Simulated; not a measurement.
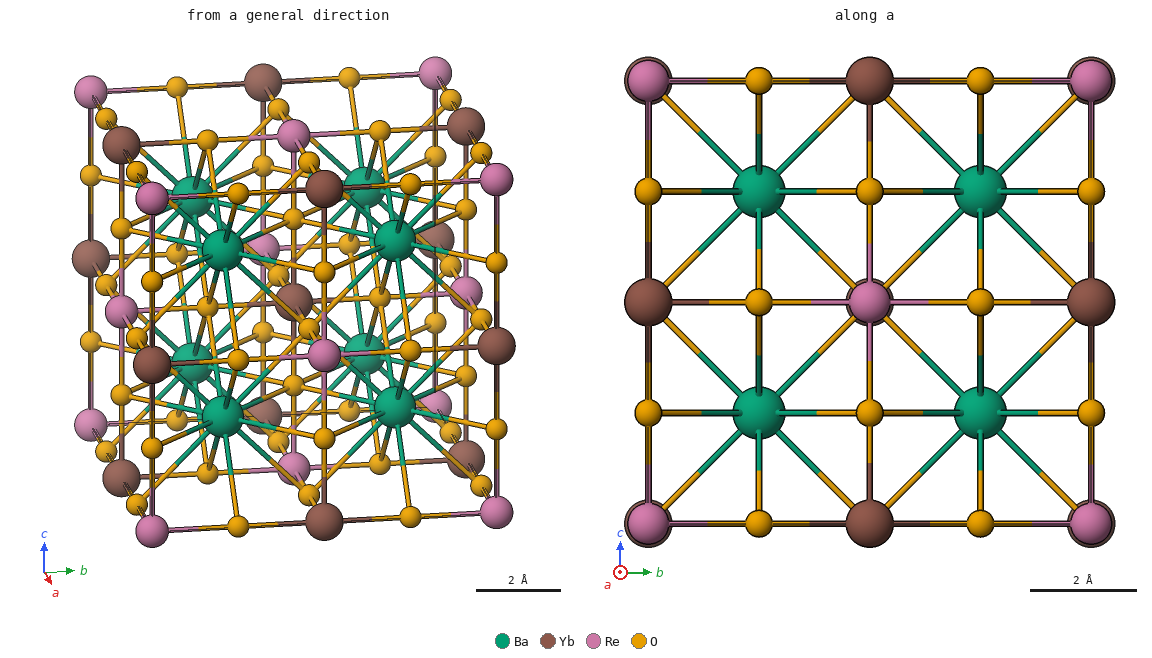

The figure gives a ball-and-stick picture of the atoms, viewed from a general direction and along the a axis. Lines trace the edges of the conventional unit cell.

Lattice parameters: a = 8.37 Å, b = 8.37 Å, c = 8.37 Å, α = 90.00°, β = 90.00°, γ = 90.00°.

The composition is Ba$_{2}$YbReO$_{6}$.

State the lattice type.

Answer. Face-centred cubic.

Determine the space group.

Answer. Fm-3m (No. 225), with Ba on 8c, Yb on 4b, Re on 4a and O on 24e.

What structure family is shown?

Answer. Double perovskite (elpasolite, K₂NaAlF₆ type).

How many neighbours does Yb have, and of what kind?

Answer. Each Yb has six O in an octahedral arrangement at about 2.1 Å.

How do the bonded atoms link up through the crystal?

Answer. The bonds build a three-dimensional framework.

About the cell: it is a structure as deposited in the Crystallography Open Database, scaled to 101.5 % of the listed volume, and it is unrelaxed. The program was used for an electronic-structure calculation on it.

At this level of theory the cell isn't at rest (force components up to 4.0 eV/Å), so its distances can differ from those at equilibrium, the more so the softer the solid.

The run behind this (10 atoms in its input) took 65 s (wall time) on one thread (processor not recorded). The program was a development build.
